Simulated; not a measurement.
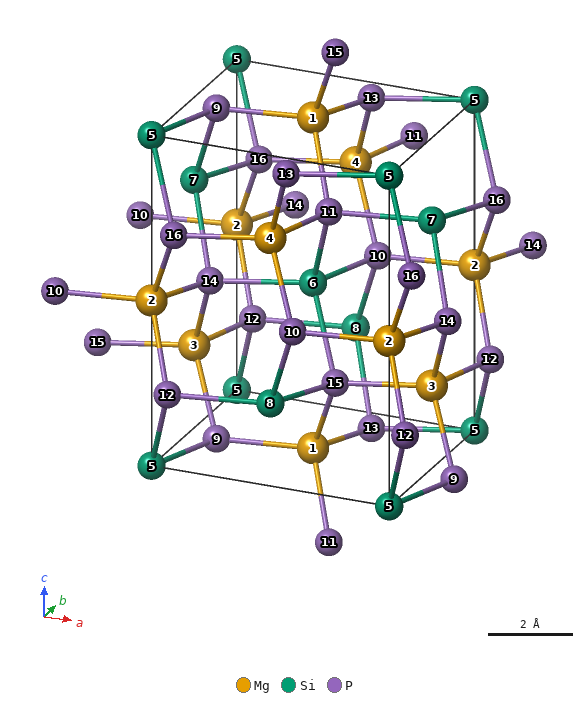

Fig. 1: The starting structure (ball-and-stick view of the cell of the calculation, seen at an oblique angle; bonded neighbours outside the cell are drawn too; atoms are numbered from 1 in the order of the input). Near neighbours in the crystal (not all of them lie inside the picture): Mg has 4 P at 2.36 Å; Si has 4 P at 2.50 Å; P has 2 Mg at 2.36 Å and 2 Si at 2.50 Å.

## MgSiP2: molecular dynamics (part 1 of 2)

The run: molecular dynamics of MgSiP2 (I-42d, 16 atoms in the cell). Method and program: DFT PBEsol, scalar-relativistic, plane waves, PAW, no spin polarisation.

The structure derives from an entry of the Crystallography Open Database. It belongs to a series of runs on one base structure; here: dynamics (NVT, Langevin thermostat) at 1800 K, volume × 1.06. Figures and captions count atoms from 1; the log counts them from 0 in places.

### Input
```yaml
crystal:
  lattice:
    - [2.9166024785, 2.9166024785, -5.1464957212]
    - [2.9166024785, 2.9166024785, 5.1464957212]
    - [5.8332049571, -5.8332049571, 0.0]
  atoms:
    - { symbol: Mg, position: [0.5, 0.5, 0.0] }
    - { symbol: Mg, position: [0.0, 0.0, 0.5] }
    - { symbol: Mg, position: [0.0, 0.5, 0.25] }
    - { symbol: Mg, position: [0.5, 0.0, 0.75] }
    - { symbol: Si, position: [0.0, 0.0, 0.0] }
    - { symbol: Si, position: [0.5, 0.5, 0.5] }
    - { symbol: Si, position: [0.0, 0.5, 0.75] }
    - { symbol: Si, position: [0.5, 0.0, 0.25] }
    - { symbol: P, position: [0.135, 0.385, 0.01] }
    - { symbol: P, position: [0.635, 0.885, 0.51] }
    - { symbol: P, position: [0.615, 0.365, 0.76] }
    - { symbol: P, position: [0.115, 0.865, 0.26] }
    - { symbol: P, position: [0.615, 0.865, 0.99] }
    - { symbol: P, position: [0.115, 0.365, 0.49] }
    - { symbol: P, position: [0.635, 0.385, 0.24] }
    - { symbol: P, position: [0.135, 0.885, 0.74] }
basis:
  ecutwfc: 420
kpoints:
  mp_grid: { grid: [2, 2, 2], shift: [0.5, 0.5, 0.5] }
hamiltonian:
  xc: pbesol
scf:
  occupations: { method: fermi_dirac, width: 0.1551 }
  lower_state_search: "off"
  convergence: { dr2_threshold: 1.0e-07 }
output:
  forces: true
  stress: true
md:
  timestep: 6.0
  n_steps: 57
  ensemble: nvt_langevin
  temperature: 1800.0
  initial_velocities: maxwell_boltzmann
  seed: 5853
  friction: 0.005
```

Machine: 4 threads of Intel Xeon (Granite Rapids), 192 GiB of memory available, shared host.

Command:
```bash
dft run input.yaml --threads 4 --pin off --max-ram 5120MiB --backend cpu --events-out ev --progress --plain --runs-dir out
```

### Log
```
Warning: md: disabling space-group detection — thermal motion breaks the input geometry's symmetry, so no spatial operation reduces the k-mesh or symmetrises the density; time reversal is kept, so that k and −k are solved as one point where they differ and the mesh holds both, and exact exchange and, on two spinor components, a DFT+U term hold to it where the run has them: on two components no moment then forms, and a state that bears one, which a typed moment (crystal.atoms[].spin; refused beside efield: under a hybrid functional) reaches, can lie lower, under hf by electronvolts; crystal.symmetry.detect: false (a key that needs symmetry detection or time reversal refuses this as the deck is read) with time_reversal: false beside it drops time reversal too
Warning: output.stress: scf.convergence.dr2_threshold = 1e-7 eV (the SCF's general default) is looser than the 1.6e-9 eV advised for a printed stress (1e-10 eV for each atom of the cell: 16). What an SCF threshold leaves in a stress goes as its square root, and in the free energy as the threshold itself, and one threshold admits the most on a small cell: of the crystals measured, under no hybrid functional and no lock of the moments, on runs that ended without the residual-converged pass, on stresses that held no estimate of that error, the worst erred by over 100 MPa in a component at 1e-7 eV an atom and by under 5 at 1e-10. Set scf.convergence.dr2_threshold to 1.6e-9 eV or tighter. The threshold is an SCF's pass mark: one that does not reach it within its budget of iterations ends unconverged, or closes short of it on a stop that the run arms, and scf.convergence.dr2_threshold's page says what that costs each kind of run
band count auto-derived: 66 (N_el = 96.0; filled up to band 48; 64 by the electrons, moments and atoms)
Engine: dft, x86_64-unknown-linux-gnu
Pseudopotentials: kind: paw
Pseudopotential: Mg, paw, valence charge 10, recommended cutoff 420 eV (normal), Mg.paw
Pseudopotential: Si, paw, valence charge 4, recommended cutoff 420 eV (normal), Si.paw
Pseudopotential: P, paw, valence charge 5, recommended cutoff 420 eV (normal), P.paw
Functional definition: PBEsol
  exchange = pbesol_x
  correlation = pbesol_c
Crystal: 16 atoms, lattice volume = 350.232 Å³
Basis set: ecut = 420 eV, 6827 PW (Γ), exchange–correlation on 90×90×120 points (8 copies of the dense FFT grid, shifted against one another)
Bands: 66, of which v1, the nominal top of the filled ones, is band 48 counted from 1 (47 counted from 0)
Symmetry: 1 space group operations
k-points: 4 of 8 (time reversal used)
Non-local potential: Mg, projectors of the file, l = 0: 3, l = 1: 2, l = 2: 1
Non-local potential: Si, projectors of the file, l = 0: 2, l = 1: 2, l = 2: 2
Non-local potential: P, projectors of the file, l = 0: 2, l = 1: 2, l = 2: 2
PAW form: soft (Blöchl's): semilocal exchange-correlation on the pseudo side does not see the compensation charge
PAW frozen core: Mg, regenerated for the run's functional, and the local potential with it (the file was generated under x = pbe(κ = 0.804, μ = 0.2195149727645171), c = pbe(β = 0.06672455060314922))
PAW frozen core: Si, regenerated for the run's functional, and the local potential with it (the file was generated under x = pbe(κ = 0.804, μ = 0.2195149727645171), c = pbe(β = 0.06672455060314922))
PAW frozen core: P, regenerated for the run's functional, and the local potential with it (the file was generated under x = pbe(κ = 0.804, μ = 0.2195149727645171), c = pbe(β = 0.06672455060314922))
PAW one-centre angular grid: Mg, 110 points (default); XC on 64 Gauss nodes
PAW one-centre angular grid: Si, 110 points (default); XC on 64 Gauss nodes
PAW one-centre angular grid: P, 110 points (default); XC on 64 Gauss nodes
Initial density: superposition of atomic densities (neutral atoms: chi_scale 0, normalization atom), corrected by the library's trained network
Initial wavefunctions: pseudopotential atomic-orbital guess
Functional: x = pbesol(κ = 0.804, μ = 0.12345679012345678), c = pbesol(β = 0.046)
SCF iter   1: F=—  HF=-16055.348038 eV  |F-HF|=—  |Δ(HF+E_count)|=         —  Δρ=2.68e-3  dr2=3.25e-2  ethr=1.77e-3  ⟨swp⟩=11.5  Hψ=1541  notcnv=0
preconditioner: auto → Resta (q_TF=auto, 2.199 Å⁻¹)  ε∞=5.0  [insulator: Δε(μ)=1.417 eV  Ē_g=7.892 eV  σ=0.155 eV  W_gap=0.98  n_scr=68 (ndim 8)  ℏωp=15.9 eV  f_vac=0.000  D(μ)=0.19/eV (n_scr^D=0)  ε∞_Penn≈5.0]
SCF iter   2: F=—  HF=-16055.340299 eV  |F-HF|=—  |Δ(HF+E_count)|=   7.74e-3  Δρ=1.53e-3  dr2=1.21e-2  ethr=3.39e-5  ⟨swp⟩=2.8  Hψ=516  notcnv=0
SCF iter   3: F=—  HF=-16055.338003 eV  |F-HF|=—  |Δ(HF+E_count)|=   2.30e-3  Δρ=2.93e-4  dr2=4.85e-4  ethr=1.26e-5  ⟨swp⟩=3.0  Hψ=424  notcnv=0
SCF iter   4: F=—  HF=-16055.338046 eV  |F-HF|=—  |Δ(HF+E_count)|=   4.26e-5  Δρ=1.16e-4  dr2=4.74e-5  ethr=5.06e-7  ⟨swp⟩=2.0  Hψ=336  notcnv=0
SCF iter   5: F=—  HF=-16055.338006 eV  |F-HF|=—  |Δ(HF+E_count)|=   3.91e-5  Δρ=2.92e-5  dr2=5.32e-6  ethr=4.94e-8  ⟨swp⟩=2.0  Hψ=372  notcnv=0
SCF iter   6: F=—  HF=-16055.338009 eV  |F-HF|=—  |Δ(HF+E_count)|=   2.96e-6  Δρ=8.00e-6  dr2=2.79e-7  ethr=5.54e-9  ⟨swp⟩=2.0  Hψ=392  notcnv=0
SCF iter   7: F=-16055.338010 eV  HF=-16055.338010 eV  |F-HF|=3.40e-8  |Δ(HF+E_count)|=   1.53e-7  Δρ=2.01e-6  dr2=4.42e-8  ethr=1.04e-10  ⟨swp⟩=5.0  Hψ=866  notcnv=0
SCF 1 converged in 7 iterations: F = -16055.338010 eV  dr2 = 4.42e-8
  greatest PAW one-centre occupation: 1.000 electrons in one spin orbital (limit 2), on the Mg atom at site 2 (counted from 0), in its partial waves of l = 0
md step     0: t =     0.00 fs  T =  1687.5 K  F+E_penalty+E_count = -16055.33800955 eV  E_kin = 3.490020 eV  P_inst = -1.6176 GPa  (7 SCF iters)
Initial density: handed on by an earlier stage of this run
Initial wavefunctions: those handed on with the density
iter 1 solved again at ethr=1.30e-4 eV; its pass at ethr=3.10e-3 eV (dr2=1.25e-1 eV) is discarded
SCF iter   1: F=—  HF=-16056.073983 eV  |F-HF|=—  |Δ(HF+E_count)|=         —  Δρ=5.74e-3  dr2=1.28e-1  ethr=1.30e-4  ⟨swp⟩=2.0  Hψ=1713  notcnv=0
preconditioner: auto → Resta (q_TF=auto, 2.199 Å⁻¹)  ε∞=5.0  [insulator: Δε(μ)=1.445 eV  Ē_g=7.962 eV  σ=0.155 eV  W_gap=0.98  n_scr=68 (ndim 8)  ℏωp=15.9 eV  f_vac=0.000  D(μ)=0.16/eV (n_scr^D=0)  ε∞_Penn≈5.0]
SCF iter   2: F=—  HF=-16056.050305 eV  |F-HF|=—  |Δ(HF+E_count)|=   2.37e-2  Δρ=3.06e-3  dr2=3.24e-2  ethr=1.30e-4  ⟨swp⟩=1.0  Hψ=264  notcnv=0
SCF iter   3: F=—  HF=-16056.044659 eV  |F-HF|=—  |Δ(HF+E_count)|=   5.65e-3  Δρ=4.46e-4  dr2=9.38e-4  ethr=3.38e-5  ⟨swp⟩=2.0  Hψ=345  notcnv=0
SCF iter   4: F=—  HF=-16056.044666 eV  |F-HF|=—  |Δ(HF+E_count)|=   7.46e-6  Δρ=1.28e-4  dr2=1.28e-4  ethr=9.77e-7  ⟨swp⟩=2.0  Hψ=363  notcnv=0
SCF iter   5: F=—  HF=-16056.044670 eV  |F-HF|=—  |Δ(HF+E_count)|=   3.41e-6  Δρ=4.05e-5  dr2=1.19e-5  ethr=1.33e-7  ⟨swp⟩=2.0  Hψ=331  notcnv=0
SCF iter   6: F=—  HF=-16056.044656 eV  |F-HF|=—  |Δ(HF+E_count)|=   1.34e-5  Δρ=1.39e-5  dr2=1.98e-6  ethr=1.24e-8  ⟨swp⟩=2.0  Hψ=406  notcnv=0
SCF iter   7: F=-16056.044656 eV  HF=-16056.044656 eV  |F-HF|=1.53e-8  |Δ(HF+E_count)|=   2.90e-8  Δρ=3.85e-6  dr2=9.21e-8  ethr=1.04e-10  ⟨swp⟩=4.0  Hψ=1125  notcnv=0
SCF 2 converged in 7 iterations: F = -16056.044656 eV  dr2 = 9.21e-8
md step     1: t =     6.00 fs  T =  1726.3 K  F+E_penalty+E_count = -16056.04465641 eV  E_kin = 3.570223 eV  P_inst = -1.8712 GPa  (7 SCF iters)
[... from here on the SCF iterations and repeated set-up lines of each step are left out, up to the last step ...]
SCF 3 converged in 8 iterations: F = -16057.056758 eV  dr2 = 1.45e-8
md step     2: t =    12.00 fs  T =  2255.0 K  F+E_penalty+E_count = -16057.05675764 eV  E_kin = 4.663749 eV  P_inst = -1.7317 GPa  (8 SCF iters)
SCF 4 converged in 8 iterations: F = -16057.826217 eV  dr2 = 1.80e-8
md step     3: t =    18.00 fs  T =  2471.8 K  F+E_penalty+E_count = -16057.82621674 eV  E_kin = 5.112100 eV  P_inst = -1.3433 GPa  (8 SCF iters)
SCF 5 converged in 8 iterations: F = -16058.120709 eV  dr2 = 1.42e-8
md step     4: t =    24.00 fs  T =  2494.2 K  F+E_penalty+E_count = -16058.12070921 eV  E_kin = 5.158499 eV  P_inst = -0.6862 GPa  (8 SCF iters)
SCF 6 converged in 7 iterations: F = -16058.208690 eV  dr2 = 8.27e-9
md step     5: t =    30.00 fs  T =  2408.5 K  F+E_penalty+E_count = -16058.20868963 eV  E_kin = 4.981073 eV  P_inst = -0.1696 GPa  (7 SCF iters)
SCF 7 converged in 7 iterations: F = -16058.177447 eV  dr2 = 5.56e-9
md step     6: t =    36.00 fs  T =  2219.3 K  F+E_penalty+E_count = -16058.17744738 eV  E_kin = 4.589844 eV  P_inst = 0.1508 GPa  (7 SCF iters)
SCF 8 converged in 7 iterations: F = -16057.655879 eV  dr2 = 5.08e-8
md step     7: t =    42.00 fs  T =  1792.4 K  F+E_penalty+E_count = -16057.65587905 eV  E_kin = 3.706892 eV  P_inst = 0.6589 GPa  (7 SCF iters)
SCF 9 converged in 7 iterations: F = -16056.700986 eV  dr2 = 1.56e-8
md step     8: t =    48.00 fs  T =  1405.6 K  F+E_penalty+E_count = -16056.70098620 eV  E_kin = 2.907013 eV  P_inst = 1.4580 GPa  (7 SCF iters)
SCF 10 converged in 6 iterations: F = -16055.755668 eV  dr2 = 9.56e-8
md step     9: t =    54.00 fs  T =   931.8 K  F+E_penalty+E_count = -16055.75566770 eV  E_kin = 1.927166 eV  P_inst = 2.0514 GPa  (6 SCF iters)
SCF 11 converged in 7 iterations: F = -16055.070725 eV  dr2 = 5.51e-8
md step    10: t =    60.00 fs  T =   698.6 K  F+E_penalty+E_count = -16055.07072535 eV  E_kin = 1.444873 eV  P_inst = 2.3545 GPa  (7 SCF iters)
SCF 12 converged in 7 iterations: F = -16055.331395 eV  dr2 = 1.21e-8
md step    11: t =    66.00 fs  T =  1064.4 K  F+E_penalty+E_count = -16055.33139462 eV  E_kin = 2.201416 eV  P_inst = 1.8618 GPa  (7 SCF iters)
SCF 13 converged in 7 iterations: F = -16056.475231 eV  dr2 = 4.34e-8
md step    12: t =    72.00 fs  T =  1576.6 K  F+E_penalty+E_count = -16056.47523119 eV  E_kin = 3.260742 eV  P_inst = 0.4676 GPa  (7 SCF iters)
SCF 14 converged in 7 iterations: F = -16057.465990 eV  dr2 = 1.56e-8
md step    13: t =    78.00 fs  T =  1891.4 K  F+E_penalty+E_count = -16057.46599037 eV  E_kin = 3.911616 eV  P_inst = -0.9722 GPa  (7 SCF iters)
SCF 15 converged in 7 iterations: F = -16057.922898 eV  dr2 = 8.54e-9
md step    14: t =    84.00 fs  T =  2038.0 K  F+E_penalty+E_count = -16057.92289798 eV  E_kin = 4.214936 eV  P_inst = -2.0132 GPa  (7 SCF iters)
SCF 16 converged in 7 iterations: F = -16057.995228 eV  dr2 = 1.01e-8
md step    15: t =    90.00 fs  T =  2042.8 K  F+E_penalty+E_count = -16057.99522781 eV  E_kin = 4.224851 eV  P_inst = -2.6485 GPa  (7 SCF iters)
SCF 17 converged in 6 iterations: F = -16057.850851 eV  dr2 = 8.81e-8
md step    16: t =    96.00 fs  T =  1878.5 K  F+E_penalty+E_count = -16057.85085108 eV  E_kin = 3.885098 eV  P_inst = -3.0609 GPa  (6 SCF iters)
SCF 18 converged in 6 iterations: F = -16057.530169 eV  dr2 = 6.69e-8
md step    17: t =   102.00 fs  T =  1683.4 K  F+E_penalty+E_count = -16057.53016924 eV  E_kin = 3.481518 eV  P_inst = -3.2870 GPa  (6 SCF iters)
SCF 19 converged in 6 iterations: F = -16057.103946 eV  dr2 = 9.38e-8
md step    18: t =   108.00 fs  T =  1511.6 K  F+E_penalty+E_count = -16057.10394573 eV  E_kin = 3.126285 eV  P_inst = -3.3376 GPa  (6 SCF iters)
SCF 20 converged in 6 iterations: F = -16056.702390 eV  dr2 = 4.91e-8
md step    19: t =   114.00 fs  T =  1303.5 K  F+E_penalty+E_count = -16056.70239038 eV  E_kin = 2.695870 eV  P_inst = -3.3177 GPa  (6 SCF iters)
SCF 21 converged in 7 iterations: F = -16056.411509 eV  dr2 = 9.37e-8
md step    20: t =   120.00 fs  T =  1244.7 K  F+E_penalty+E_count = -16056.41150947 eV  E_kin = 2.574251 eV  P_inst = -3.1726 GPa  (7 SCF iters)
SCF 22 converged in 6 iterations: F = -16056.280412 eV  dr2 = 6.39e-8
md step    21: t =   126.00 fs  T =  1239.6 K  F+E_penalty+E_count = -16056.28041156 eV  E_kin = 2.563657 eV  P_inst = -2.9749 GPa  (6 SCF iters)
SCF 23 converged in 6 iterations: F = -16056.368066 eV  dr2 = 5.74e-8
md step    22: t =   132.00 fs  T =  1261.0 K  F+E_penalty+E_count = -16056.36806565 eV  E_kin = 2.607879 eV  P_inst = -2.8128 GPa  (6 SCF iters)
SCF 24 converged in 6 iterations: F = -16056.647165 eV  dr2 = 5.01e-8
md step    23: t =   138.00 fs  T =  1423.2 K  F+E_penalty+E_count = -16056.64716470 eV  E_kin = 2.943324 eV  P_inst = -2.5901 GPa  (6 SCF iters)
SCF 25 converged in 6 iterations: F = -16057.137638 eV  dr2 = 9.32e-8
md step    24: t =   144.00 fs  T =  1593.6 K  F+E_penalty+E_count = -16057.13763799 eV  E_kin = 3.295848 eV  P_inst = -2.4548 GPa  (6 SCF iters)
SCF 26 converged in 6 iterations: F = -16057.796069 eV  dr2 = 4.83e-8
md step    25: t =   150.00 fs  T =  1721.1 K  F+E_penalty+E_count = -16057.79606946 eV  E_kin = 3.559545 eV  P_inst = -2.4048 GPa  (6 SCF iters)
SCF 27 converged in 6 iterations: F = -16058.322358 eV  dr2 = 5.91e-8
md step    26: t =   156.00 fs  T =  2009.3 K  F+E_penalty+E_count = -16058.32235777 eV  E_kin = 4.155550 eV  P_inst = -1.9983 GPa  (6 SCF iters)
SCF 28 converged in 6 iterations: F = -16058.209476 eV  dr2 = 4.64e-8
md step    27: t =   162.00 fs  T =  1790.6 K  F+E_penalty+E_count = -16058.20947630 eV  E_kin = 3.703290 eV  P_inst = -1.2962 GPa  (6 SCF iters)
SCF 29 converged in 7 iterations: F = -16057.733425 eV  dr2 = 9.91e-9
md step    28: t =   168.00 fs  T =  1696.6 K  F+E_penalty+E_count = -16057.73342452 eV  E_kin = 3.508746 eV  P_inst = -0.2661 GPa  (7 SCF iters)
SCF 30 converged in 6 iterations: F = -16057.527509 eV  dr2 = 9.59e-8
md step    29: t =   174.00 fs  T =  1527.5 K  F+E_penalty+E_count = -16057.52750919 eV  E_kin = 3.159145 eV  P_inst = 0.2931 GPa  (6 SCF iters)
SCF 31 converged in 7 iterations: F = -16057.223542 eV  dr2 = 6.12e-8
md step    30: t =   180.00 fs  T =  1393.1 K  F+E_penalty+E_count = -16057.22354240 eV  E_kin = 2.881072 eV  P_inst = 0.7291 GPa  (7 SCF iters)
SCF 32 converged in 7 iterations: F = -16056.839495 eV  dr2 = 1.68e-8
md step    31: t =   186.00 fs  T =  1294.8 K  F+E_penalty+E_count = -16056.83949537 eV  E_kin = 2.677833 eV  P_inst = 1.1569 GPa  (7 SCF iters)
SCF 33 converged in 6 iterations: F = -16056.858165 eV  dr2 = 9.04e-8
md step    32: t =   192.00 fs  T =  1265.9 K  F+E_penalty+E_count = -16056.85816515 eV  E_kin = 2.617995 eV  P_inst = 1.1776 GPa  (6 SCF iters)
SCF 34 converged in 6 iterations: F = -16057.248801 eV  dr2 = 4.16e-8
md step    33: t =   198.00 fs  T =  1652.6 K  F+E_penalty+E_count = -16057.24880084 eV  E_kin = 3.417782 eV  P_inst = 0.8909 GPa  (6 SCF iters)
SCF 35 converged in 7 iterations: F = -16057.591849 eV  dr2 = 2.80e-8
md step    34: t =   204.00 fs  T =  1917.1 K  F+E_penalty+E_count = -16057.59184912 eV  E_kin = 3.964936 eV  P_inst = 0.2900 GPa  (7 SCF iters)
SCF 36 converged in 7 iterations: F = -16057.855429 eV  dr2 = 2.31e-8
md step    35: t =   210.00 fs  T =  1987.6 K  F+E_penalty+E_count = -16057.85542943 eV  E_kin = 4.110734 eV  P_inst = -0.5039 GPa  (7 SCF iters)
SCF 37 converged in 6 iterations: F = -16058.066163 eV  dr2 = 8.18e-8
md step    36: t =   216.00 fs  T =  2020.5 K  F+E_penalty+E_count = -16058.06616294 eV  E_kin = 4.178820 eV  P_inst = -1.2521 GPa  (6 SCF iters)
SCF 38 converged in 6 iterations: F = -16058.019773 eV  dr2 = 6.12e-8
md step    37: t =   222.00 fs  T =  2040.8 K  F+E_penalty+E_count = -16058.01977280 eV  E_kin = 4.220614 eV  P_inst = -1.5561 GPa  (6 SCF iters)
SCF 39 converged in 6 iterations: F = -16057.504815 eV  dr2 = 5.45e-8
md step    38: t =   228.00 fs  T =  1749.7 K  F+E_penalty+E_count = -16057.50481547 eV  E_kin = 3.618621 eV  P_inst = -1.3785 GPa  (6 SCF iters)
SCF 40 converged in 6 iterations: F = -16057.002104 eV  dr2 = 5.08e-8
md step    39: t =   234.00 fs  T =  1530.5 K  F+E_penalty+E_count = -16057.00210384 eV  E_kin = 3.165242 eV  P_inst = -1.0031 GPa  (6 SCF iters)
SCF 41 converged in 7 iterations: F = -16057.266927 eV  dr2 = 6.87e-8
md step    40: t =   240.00 fs  T =  1542.6 K  F+E_penalty+E_count = -16057.26692664 eV  E_kin = 3.190413 eV  P_inst = -1.1419 GPa  (7 SCF iters)
SCF 42 converged in 7 iterations: F = -16058.072766 eV  dr2 = 9.76e-9
md step    41: t =   246.00 fs  T =  1868.6 K  F+E_penalty+E_count = -16058.07276604 eV  E_kin = 3.864536 eV  P_inst = -1.6494 GPa  (7 SCF iters)
SCF 43 converged in 7 iterations: F = -16058.608382 eV  dr2 = 7.26e-9
```

Time and hardware: the PBEsol dynamics run behind this (16 atoms in its input) took 76 s of wall time on 4 threads of Intel Xeon 6975P-C (Granite Rapids). The machine was shared, and the program was a development build.
